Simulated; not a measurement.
## Electronic structure of W$_{2}$N in real space

```
W N
1.0
     2.83274    0.00000    0.00000
    -1.41637    2.45323    0.00000
     0.00000    0.00000   17.58963
W N
6 3
Cartesian
  0.0000 0.0000 1.3345
  0.0000 0.0000 16.2551
  0.0000 1.6355 4.6136
  1.4164 0.8177 12.9760
  0.0000 1.6355 7.3423
  1.4164 0.8177 10.2474
  0.0000 0.0000 8.7948
  0.0000 1.6355 2.6453
  1.4164 0.8177 14.9443
```

Space group P-3m1; a cell that goes back to a database of computed crystals (as listed there, or changed since), not necessarily the ambient phase; computed without spin polarisation.

Computed with DFT PBE, scalar-relativistic, plane waves, PAW.

Core electrons are frozen (PAW), and the valence fields are smoothed inside the atomic spheres.

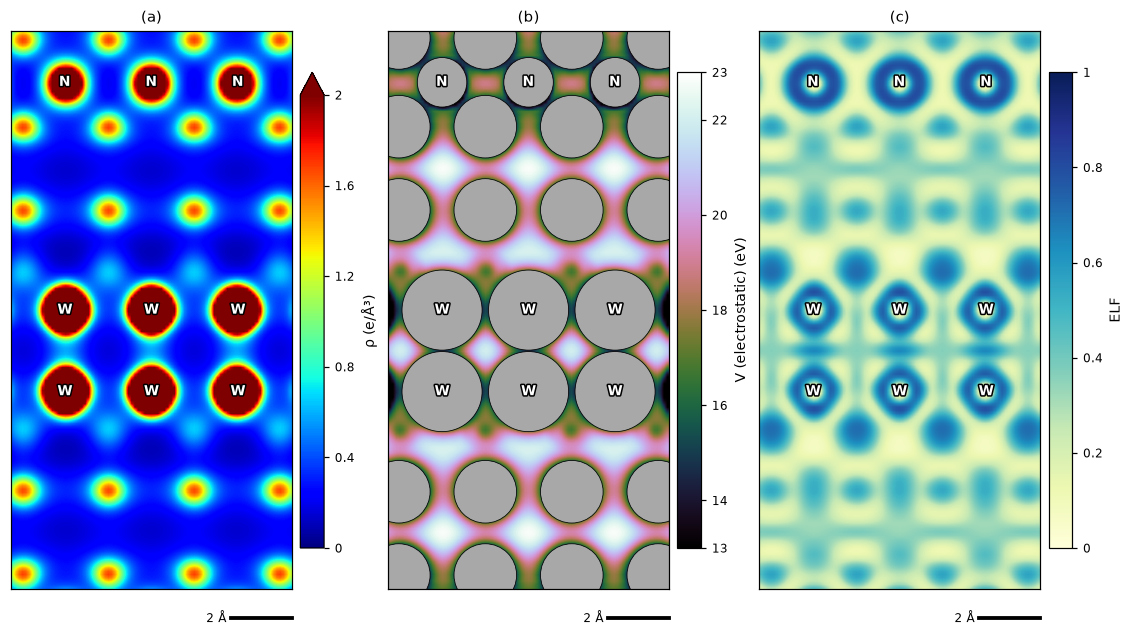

Figure 1. (a) valence pseudo-density; (b) electrostatic potential (local pseudopotential plus Hartree) felt by an electron; (c) ELF on the (100) plane of the conventional cell. Grey discs cover the atomic cores in the potential map.

### Read the bonding off the picture.

- The plane passes through W and N nuclei.
- Atoms just off the plane (W, 0.8 Å away and N, 0.8 Å away) can leave unmarked features too.
- W–W (2.67 Å): ρ is about 0.58 e/Å³ halfway; the ELF peaks at about 0.65 between the atoms.
- W–W (2.83 Å): the density is about 0.37 e/Å³ at the midpoint; the ELF is about 0.35 at the midpoint.
- Between the atoms the lowest density in this plane is 0.1 e/Å³.
- The features right at W lie inside the PAW spheres, where the map follows smoothed inner orbitals and isn't to be read closely.
- Outside the cores the potential energy rises away from the atoms and is highest about 2.1 Å from the nearest atoms; its zero is arbitrary.

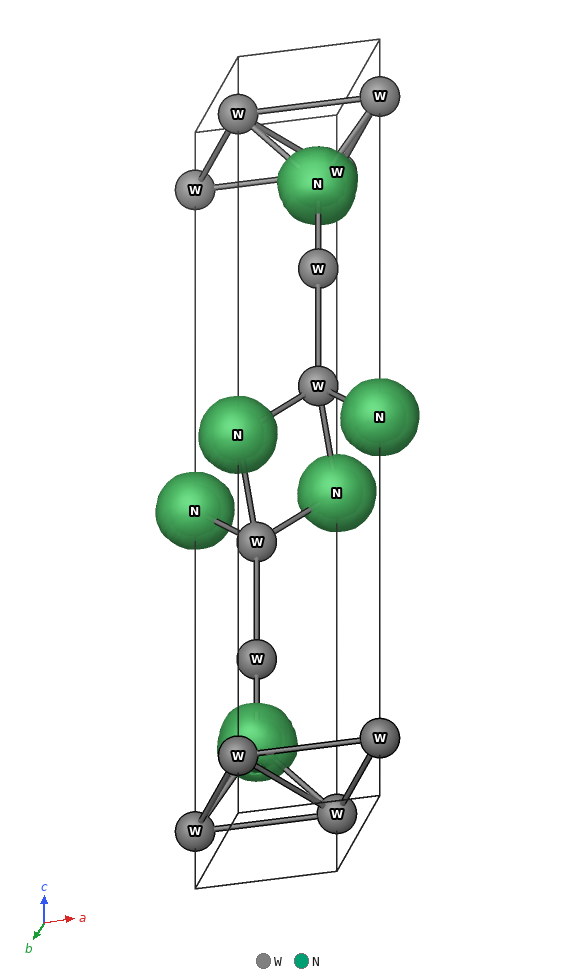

Figure 2. Isosurface of the electron localisation function at 0.75 (green), seen at an oblique angle. Core shells and regions of very low density are left out. Sticks mark near contacts.

### Identify the bonds, lone pairs and shells in this picture.

The ELF exceeds this value in three regions wrapped around N (the valence shell of each), counted in one cell of 9 atoms. Any copies at cell faces, edges or corners count once. Profiles from the grid: W–N (1.97 Å): the ELF peaks at about 0.85 in the valence shell of N, 0.6 Å from its nucleus, and drops to about 0.35 between the two atoms.

### Does the calculation give a band gap?

It has no gap at the Fermi level in this calculation; for some compounds with open d or f shells that is a failure of the functional, or of the magnetic order tried, and not a property.

Run time: a run of the PBE cell relaxation behind this (9 atoms in its input) took 47 s of wall time on 2 threads of Arm Neoverse V2, with a peak memory of 0.54 GiB. The command was `dft run input.yaml --threads 2 --pin off --max-ram 5120MiB --backend cpu --events-out ev --progress --plain --runs-dir out`. The host was shared, so the time is rough. The program was a development build.
